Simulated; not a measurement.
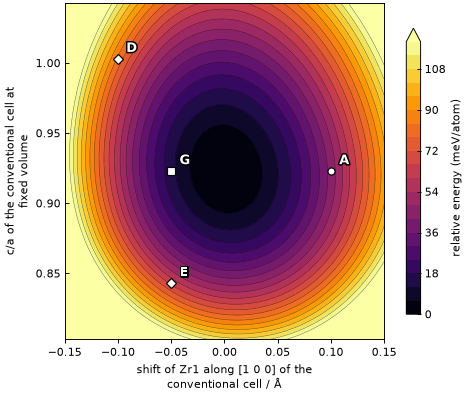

Zr₃O (P6_322, No. 182; 8 atoms in the cell). 
- The energy is mapped over a free internal coordinate and the cell.
- Coordinates scanned: (1) shift of Zr1 along [1 0 0] of the conventional cell, Cartesian (1 0 0), its symmetry partners moved as symmetry demands (measured in the relaxed cell); (2) c/a of the conventional cell at fixed volume.
- Nothing is relaxed (all other coordinates fixed).
- The grid has 7 × 7 points.
- Points are written as (first, second).
- Energies: meV/atom, counted from the lowest grid point.
- Theory: DFT PBE, scalar-relativistic, plane waves, PAW. Settings: cutoff 520 eV, k-mesh 9×9×8 in the order of the run's cell vectors, gaussian smearing 0.15 eV, no spin polarisation.

The picture shows filled contours, one colour for all values above the top of the scale, lettered points. Between grid points the surface is interpolated.

Question: What kind of point is each of A, D, E: minimum, saddle, maximum or slope?

Answer: A: on a slope; D: on a slope; E: on a slope. (In these two coordinates alone; a stationary point may lie a little off the grid point.)

Question: Rank the lettered points by energy, lowest first.

Answer: G (14 meV/atom), A (45 meV/atom), E (65 meV/atom), D (83 meV/atom).

PAW datasets: the set soft_1.

Cost: the run behind this (8 atoms in its input) took 13 min of wall time on 4 threads of Arm Neoverse V1. Launch command: `dft run input.yaml --threads 4 --pin off --max-ram 8192MiB --backend cpu --events-out ev --progress --plain --runs-dir out`. The host was shared with other jobs. The program was a development build.
